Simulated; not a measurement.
Consider NaF.

The calculation's input:

```
crystal:
  lattice:
    - [2.25113012221, 2.25113012221, 0.0]
    - [-2.25113012221, 2.25113012221, 0.0]
    - [0.0, 2.25113012221, 2.32463641191]
  atoms:
    - { symbol: Na, position: [0.0, 0.0, 0.0] }
    - { symbol: F, position: [0.5, 0.5, 0.0] }
kpoints:
  mp_grid: { grid: [8, 8, 8] }
scf:
  occupations: { method: fixed }
hamiltonian:
  xc: r2scan
  pseudopotentials: { kind: paw }
relax:
  f_tol: 0.002
  max_steps: 80
  cell: { fix: [a, b, gamma] }
output:
  forces: true
  stress: true
  write_density: true
  write_potential: true
  elf: true
  volumetric_format: npy
```

Command:

```sh
dft run input.yaml --threads 1 --pin off --max-ram 3072MiB --backend cpu --events-out ev --progress --plain --runs-dir out
```

Below, planes, directions and counts refer to the conventional cell (a = 3.18 Å, b = 3.18 Å, c = 4.63 Å, α = 90.00°, β = 90.00°, γ = 90.00°).

The fields are those of the run's last geometry, not of the input's.

Space group I4/mmm; changed on purpose from its base cell (in-plane strain -0.02, out-of-plane length and atoms relaxed by PAW); computed pressure about 2 GPa in this cell.

Computed with an electronic-structure code, DFT, r2SCAN, PAW with the program's default frozen-core files, scalar-relativistic; relaxation of cell and atoms.

**Predict the valence pseudo-density and electron localisation function between the atoms.**

Na–F (2.25 Å): the density is about 0.17 e/Å³ at the midpoint; the ELF is about 0.05 at the midpoint (an ionic contact with no shared pair).
Na–F (2.32 Å): ρ is about 0.15 e/Å³ halfway; the ELF is about 0.05 at the midpoint; a largely ionic contact.

**Does the calculation give a band gap?**

It is gapped, with a Kohn–Sham gap of 7.5 eV at the computed k-points (the band edges may lie off the mesh, which would make the gap smaller).

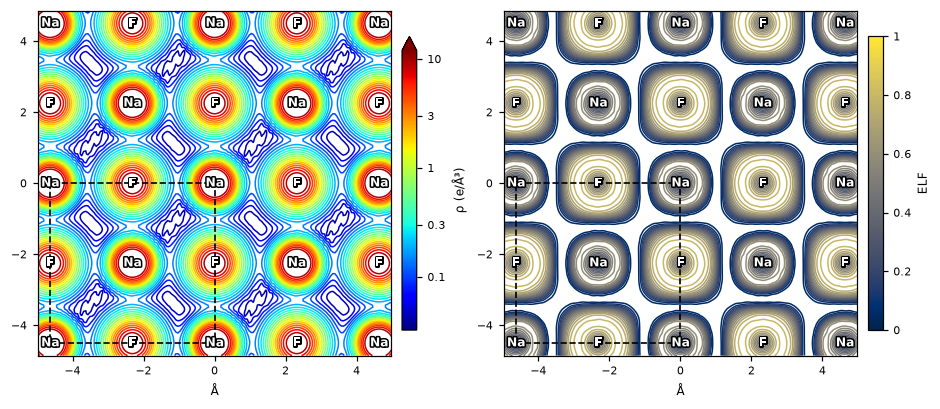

Computed valence pseudo-density and electron localisation function on the (11̄0) plane of the conventional cell, in this order. 

Core electrons are frozen (PAW), and the valence fields are smoothed inside the atomic spheres.

Run time: the r2SCAN relaxation behind this (2 atoms in its input) needed 6.9 s of wall time on one thread of Intel Xeon Platinum 8488C (Sapphire Rapids), with a peak memory of 0.41 GiB. The host was shared with other jobs. The program was a development build.
